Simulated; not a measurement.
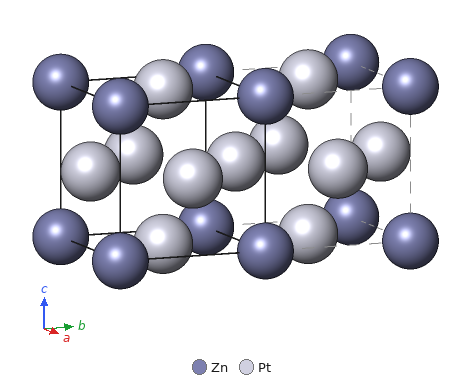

An orthographic spheres-only view of the structure, slightly off an axis. The solid frame is a single conventional unit cell within a 1×2×1 block. Cell: a = 3.952 Å, b = 3.952 Å, c = 3.952 Å, α = 90.00°, β = 90.00°, γ = 90.00°.

The solid is ZnPt₃. Its lattice is primitive cubic, its space group Pm-3m (No. 221). It belongs to the family called Cu₃Au (L1₂) type. The cell comprises 1 formula unit: 1 Zn, 3 Pt. Zn is surrounded by twelve Pt in a cuboctahedral arrangement at about 2.8 Å. About every Pt there are eight Pt and four Zn in a cuboctahedral arrangement (about 2.8 Å to Pt, 2.8 Å to Zn).

The structure was taken from a structure as deposited in the Crystallography Open Database. Later steps of the study changed the cell or its atoms. An electronic-structure calculation with the program was run on it.

At this level of theory the run's own cell isn't at rest (stretched, at -12 GPa), so its distances can differ from those at equilibrium, the more so the softer the solid.

Cost: the PBEsol single point behind this (4 atoms in its input) took 20 s of wall time on one thread of Arm Neoverse V1, with a peak memory of 0.46 GiB. The host was shared, so the time is rough. The program was a development build.
